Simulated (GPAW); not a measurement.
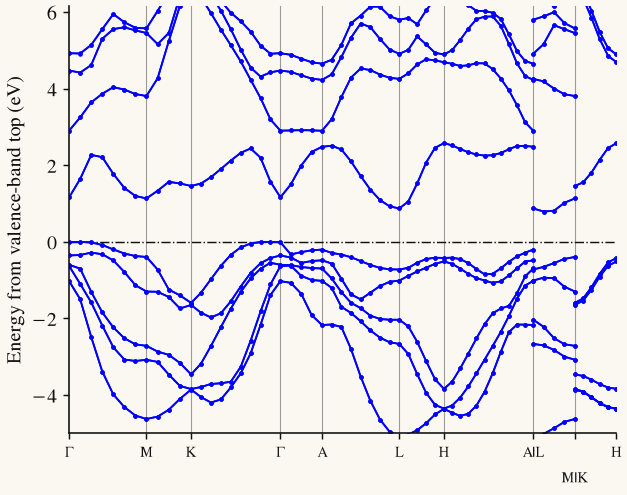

Band structure. Energies are counted from the top of the valence band.

Q: Which Bravais lattice do the labels of the path belong to?

A: A hexagonal (primitive) lattice: the path Γ–M–K–Γ–A–L–H–A|L–M|K–H runs through the special points of its Brillouin zone.

Structure: CdI2-type SnSe2, space group P-3m1, 3 atoms in the cell; a = 3.811 Å, c = 6.136 Å (hexagonal axes).

Level of theory: TPSS, GPAW PAW data sets (gpaw-data 1.2.1), spin-orbit coupling, no magnetisation, 6×6×3 k mesh, 600 eV cutoff, Fermi-Dirac smearing of 0.05 eV; code GPAW 26.7.0.

Q: Is there a gap? Give its size, its kind and where the band edges lie.

A: The material is gapped. The gap along this path is 0.79 eV and indirect, from the valence-band top between Γ and M to the conduction-band bottom between L and M; the smallest direct gap is 1.17 eV, at Γ. At L the lowest conduction band lies only 0.08 eV higher. At Γ the top valence band lies only 0.01 eV lower.

Q: What are the direct gaps at L, A and H?

A: The direct gaps are 1.59 eV at L, 2.68 eV at A and 3.00 eV at H.

Q: How much do the top valence band and the lowest conduction band disperse along the path?

A: The top valence band spans 1.6 eV and the lowest conduction band 1.8 eV.

Spin-orbit coupling was added after a scalar SCF, so levels and gaps hold it while energy, forces, pressure and moments don't. This program's spin-orbit splittings come out too wide for heavy elements. The PAW data sets were made with another functional. LDA, GGA and most meta-GGA functionals understate gaps. The cell is at 4 GPa in this functional.

The TPSS band structure behind this (3 atoms in its input) needed 2.3 min (wall time) on one thread of AMD EPYC 9R14 (Zen 4). The host was shared with other jobs.
